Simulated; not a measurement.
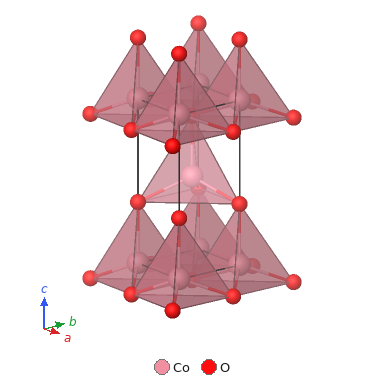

System: CoO, space group P6_3mc (No. 186). The picture shows the cell.

Structure:
```
CELL_PARAMETERS angstrom
3.20239 0.00000 0.00000
-1.60120 2.77335 0.00000
0.00000 0.00000 5.23197
ATOMIC_POSITIONS crystal
Co 0.00000 0.00000 0.00330
Co 0.33333 0.66667 0.50330
O 0.00000 0.00000 0.37170
O 0.33333 0.66667 0.87170
```

Calculation: all atoms of one element of a crystal moved along a line, all else fixed, by plane-wave density functional theory with PAW datasets, free energies less that of the undisturbed cell, pressure positive in compression; scalar-relativistic. Level: r2SCAN, collinear spin.

wave cutoff 500 eV; k mesh 12×12×6; occupations Gaussian; smearing width 0.05 eV; k shift (0, 0, 0) (mesh steps); start relaxed; moved element O; direction (0, 0, −1) (Cartesian unit vector).

What does the calculation give for the energy change and pressure against displacement? The displacement takes the values −0.100, −0.050, 0.000, 0.025, 0.075 Å.

The energy rises on both sides of the starting structure, which is therefore the lowest of these points. The energy change is 0.0904 eV/cell at displacement −0.100 Å and 0.0662 eV/cell at 0.075 Å; the lowest computed point is at displacement 0.000 Å (0.0000 eV/cell). The pressure goes from 1.354 GPa at displacement −0.100 Å to 0.308 GPa at 0.075 Å, not monotonically, with a low of −0.050 GPa at 0.025 Å.

```json
{"displacement (Å)": "-0.100", "energy change (eV/cell)": "0.0904", "pressure (GPa)": "1.354"}
{"displacement (Å)": "-0.050", "energy change (eV/cell)": "0.0240", "pressure (GPa)": "0.465"}
{"displacement (Å)": "0.000", "energy change (eV/cell)": "0.0000", "pressure (GPa)": "-0.005"}
{"displacement (Å)": "0.025", "energy change (eV/cell)": "0.0070", "pressure (GPa)": "-0.050"}
{"displacement (Å)": "0.075", "energy change (eV/cell)": "0.0662", "pressure (GPa)": "0.308"}
```

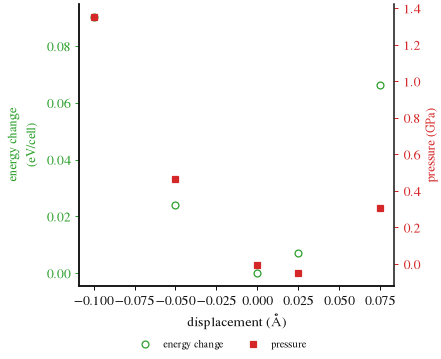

Keep in mind: state may not be the lowest.

Timing: 5 of the runs behind this (r2SCAN single point; inputs of 4 atoms) took 3.1 to 3.6 min of wall time each (median 3.3 min), on one thread of Intel Xeon at 2.5 GHz (Skylake/Cascade Lake). Launch command: `dft run input.yaml --threads 1 --pin off --max-ram 2560MiB --backend cpu --events-out ev --progress --plain --runs-dir out`. The hosts were shared with other jobs. The program was a development build.
